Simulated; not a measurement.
Cell and atoms:

```
CELL_PARAMETERS angstrom
3.99701 0.00000 0.00000
-1.99850 3.46151 0.00000
0.00000 0.00000 4.86251
ATOMIC_POSITIONS crystal
Al 0.00000 0.00000 0.00000
Al 0.33333 0.66667 0.35188
Al 0.66667 0.33333 0.64812
Cu 0.33333 0.66667 0.84271
Cu 0.66667 0.33333 0.15729
```

**Interpret the file: composition, symmetry and coordination.**

Its composition is Al$_{3}$Cu$_{2}$. It is primitive hexagonal, space group P-3m1 (No. 164). The cell has 5 atoms, namely 3 Al, 2 Cu. Numbers of contacts at bonding distance: Al 6 to 8 (mean 7.3) and Cu 8. Some metal-metal contacts may not be counted.

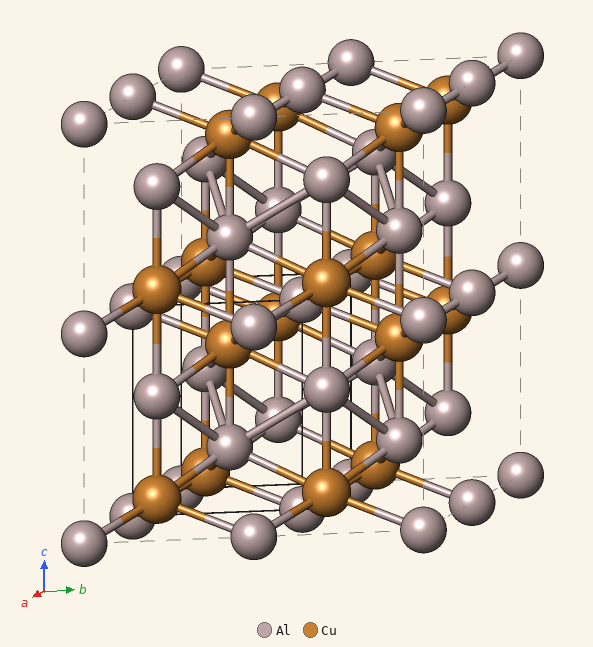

Shown here is a ball-and-stick view of the crystal, taken slightly off an axis. A block of 2×2×2 cells is shown, with one conventional unit cell in solid outline. Colours: aluminium light grey, copper orange.

Its origin is a structure listed in the Materials Project. The cell was then strained or its atoms displaced on purpose. It went into a calculation with the program.

Time and hardware: the LDA phonon run behind this took 71 s (wall time) on 2 threads of AMD EPYC 9R45 (Zen 5), with a peak memory of 2.2 GiB. The host was shared, so the time is rough. The program was a development build.
